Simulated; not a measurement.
## ZnNi (space group Pm-3m, No. 221): the states at the Fermi level

The calculation's input:

```yaml
crystal:
  lattice:
    - [2.9083, 0.0, 0.0]
    - [0.0, 2.9083, 0.0]
    - [0.0, 0.0, 2.9083]
  atoms:
    - { symbol: Zn, position: [0.5, 0.5, 0.5] }
    - { symbol: Ni, position: [0.0, 0.0, 0.0], spin: 2.0 }
basis:
  ecutwfc: 420
kpoints:
  mp_grid: { grid: [14, 14, 14] }
hamiltonian:
  xc: pbe
scf:
  occupations: { method: gaussian, width: 0.05 }
output:
  forces: true
  eigenvalues: true
  eigenstates:
    nscf_kmesh: { grid: [34, 34, 34] }
    top_band: c6
    de_dk: true
    localisation: true
  stress: true
  populations: true
checkpoint:
  write: ck
  compress: false
  write_wavefunctions: false
  write_every: 100000
magnetization:
  spin_polarized: true
```

Run with:

```sh
dft run input.yaml --threads 1 --pin off --max-ram 3072MiB --backend cpu --events-out ev --progress --plain --runs-dir out
```

Level of theory: DFT PBE, scalar-relativistic, plane waves, PAW; levels and slopes on a dense k mesh at the converged density. Started with collinear moments, which vanished: the result is non-magnetic and both spins have the same bands. k mesh for the levels: 34×34×34. Unrelaxed database geometry.

Part 1: The sheets

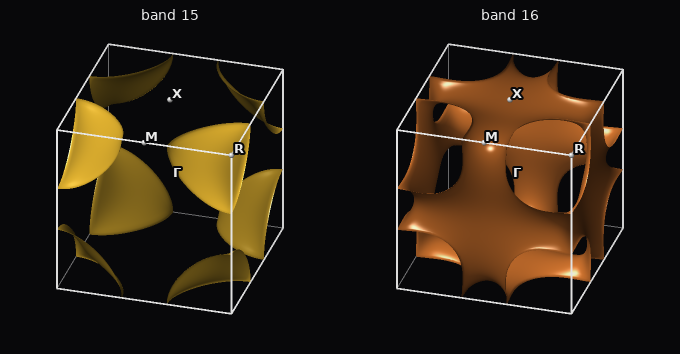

Computed Fermi surface of this crystal. Each panel holds one band. The brighter face of a sheet looks towards empty states.

> What does each sheet look like, and where are the electron and hole pockets?

Two bands cross the Fermi level; this is a three-dimensional metal.

Band 15: one hole pocket centred at R (13 % of the zone).
Band 16: an open electron network that joins neighbouring zones in all directions (13 % of the zone).
A pocket cut by a face of the zone is counted once with the part on the opposite face.

> How large are the density of states and the plasma frequency?

The density of states at the Fermi level is 1.4 states/eV per primitive cell. The intraband plasma frequency is 6.0 eV in all directions.

Part 2: Speeds

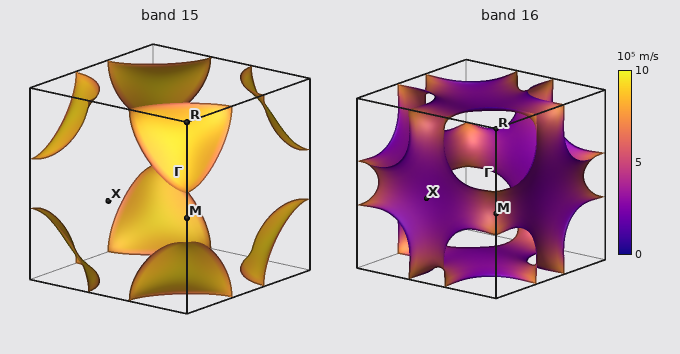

Fermi surface of this crystal, coloured by the Fermi speed.

> Give the range and mean of the Fermi speed for each band.

Band 15: 7.0 to 9.0 × 10⁵ m/s over most of the sheet, 8.4 × 10⁵ m/s on average over states. Band 16: 2.5 to 6.6 × 10⁵ m/s over most of the sheet, 3.7 × 10⁵ m/s on average over states.

> Which of these bands adds most to the density of states at the Fermi level?

Band 16, with 1.1 of 1.4 states/eV per cell.

Part 3: Cuts and bands

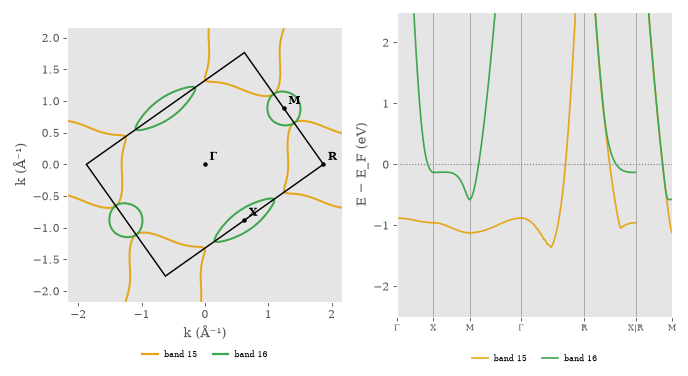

This crystal: cut through the Fermi surface in the plane through Γ, R and M, and the bands that cross the Fermi level.

> Give each band's level at the labelled points, in eV from the Fermi level.

| band | Γ | R | M | X |
| --- | --- | --- | --- | --- |
| band 15 | −0.88 | above | −1.12 | −0.96 |
| band 16 | above | above | −0.58 | −0.13 |

Negative values are filled states; "above" and "below" lie outside the plotted window.

Part 4: Quantum oscillations

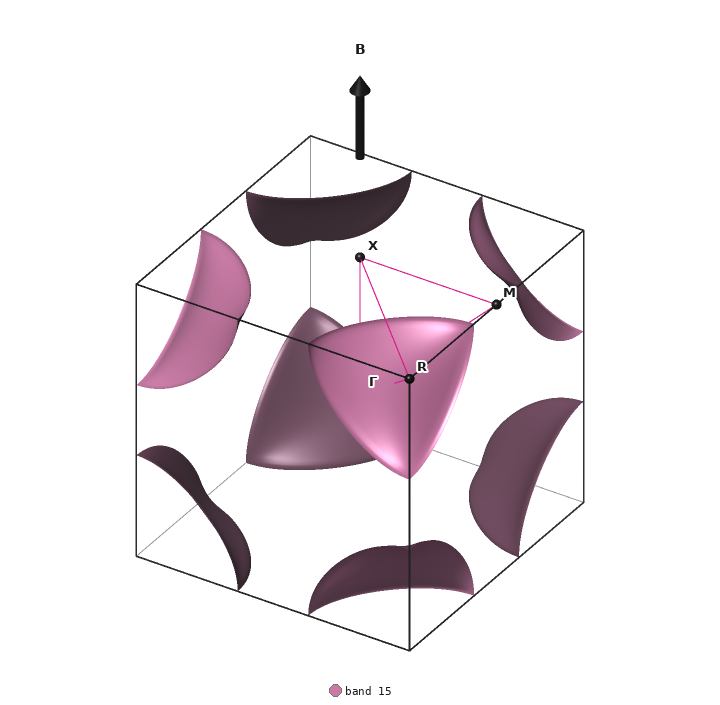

A band of this crystal with a closed pocket at the Fermi level (other bands may have more); the arrow B points along ⟨100⟩. One band is drawn. The brighter face of a sheet looks towards empty states. Conventional cell: a = 2.91 Å, b = 2.91 Å, c = 2.91 Å, α = 90.00°, β = 90.00°, γ = 90.00°.

> Estimate the largest cross-section normal to ⟨100⟩, and the quantum-oscillation frequency for a field along ⟨100⟩, of the pocket of band 15 at R.

The hole pocket of band 15 at R: about 1.8 Å⁻², so F = ħA/2πe ≈ 18 kT; it holds 0.26 holes per cell.

Necks and pockets thinner than about two mesh steps aren't resolved, so separate pockets may in truth be joined.

Cost: 27 s on 1 thread of AMD EPYC 9R45 96-Core Processor (Zen 5), with other jobs on the host, peak memory 0.8 GiB.
